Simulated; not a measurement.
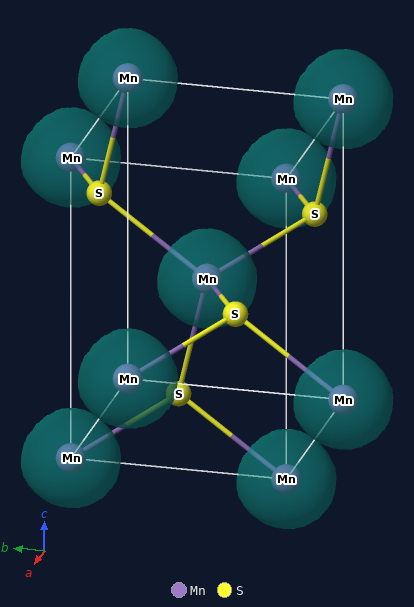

Figure 1: MnS. Isosurfaces of the spin density at +0.3 (teal) and −0.3 e/Å³ (pink), seen at an oblique angle. Sticks mark near contacts.

Space group I-4m2; changed on purpose from its base cell (strain -0.025 along x and y, +0.000 along z, atoms carried along); spin-polarised.

The calculation used DFT PBEsol, scalar-relativistic, plane waves, PAW.

The density is the valence pseudo-density of a PAW calculation; it isn't the true density close to the nuclei.

```cif
data_structure
_symmetry_space_group_name_H-M 'P 1'
_symmetry_Int_Tables_number 1
_cell_length_a 3.8608
_cell_length_b 3.8608
_cell_length_c 5.6000
_cell_angle_alpha 90.000
_cell_angle_beta 90.000
_cell_angle_gamma 90.000
_cell_volume 83.47
loop_
_atom_site_label
_atom_site_type_symbol
_atom_site_fract_x
_atom_site_fract_y
_atom_site_fract_z
_atom_site_occupancy
Mn1 Mn 0.00000 0.00000 0.00000 1
Mn2 Mn 0.50000 0.50000 0.50000 1
S1 S 0.00000 0.50000 0.25000 1
S2 S 0.50000 0.00000 0.75000 1
```

Describe the spin distribution.

Answer. The largest spin moments sit on Mn: +4.0 μB (×2) in one cell of 4 atoms, with smaller moments on other sites: S (up to +0.10 μB): parallel main moments, as the calculation's own cell holds one site of this kind. The cell of the calculation (2 atoms) carries 4.7 μB of net spin moment. Only one sign reaches the isovalue.

Cost: the PBEsol single point behind this (2 atoms in its input) took 59 s of wall time on one thread of Arm Neoverse V1, with a peak memory of 0.58 GiB. The command was `dft run input.yaml --threads 1 --pin off --max-ram 2560MiB --backend cpu --events-out ev --progress --plain --runs-dir out`. The host was shared with other jobs. The program was a development build.
